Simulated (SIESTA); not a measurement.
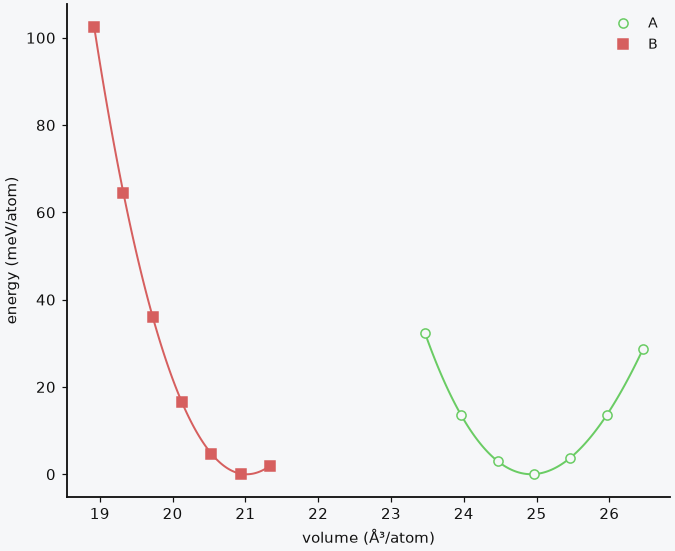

The figure compares two calculations of the energy against volume, each curve from its own zero. The first is for Te₂Mo, space group P6_3/mmc (No. 194).

The cell holds 6 atoms.

How it was computed, with SIESTA 5.4.2: DFT in numerical atomic orbitals with pseudopotentials, no spin polarisation; energies at scaled volumes of the given cell, shape and fractions fixed, counted from the fit's minimum, third-order Birch-Murnaghan fit. Level: LDA.

```json
{"setting": "k mesh", "value": "7×7×2"}
{"setting": "occupations", "value": "Fermi–Dirac"}
{"setting": "smearing width", "value": "0.05 eV"}
{"setting": "potentials", "value": "PseudoDojo 0.4 standard, converted to PSML, two zetas on semicore shells"}
{"setting": "program settings", "value": "basis DZP, mesh cutoff 800 Ry"}
```

In the second, Te is replaced by Se on all its sites, which gives MoSe₂ in the same structure.

Which of A and B is the second calculation, and what did the change do?

B. The equilibrium volume falls from 24.93 to 21.02 Å³/atom (−16 %) and the bulk modulus rises from 108 to 130 GPa (+20 %).

For both, limits of the calculation: mulliken charges of long orbitals; the atomic fractions, and in a volume scan the shape, are frozen while scaling, which makes layered, chain and framework solids too stiff.

V0 and the bulk modulus come from third-order Birch–Murnaghan fits.

Of two timed runs behind this (LDA equation of state; inputs of 6 atoms), the shorter needed 13 min of wall time and the longer 14 min, on one thread of Arm Neoverse V2. The hosts were shared, so the times are rough.
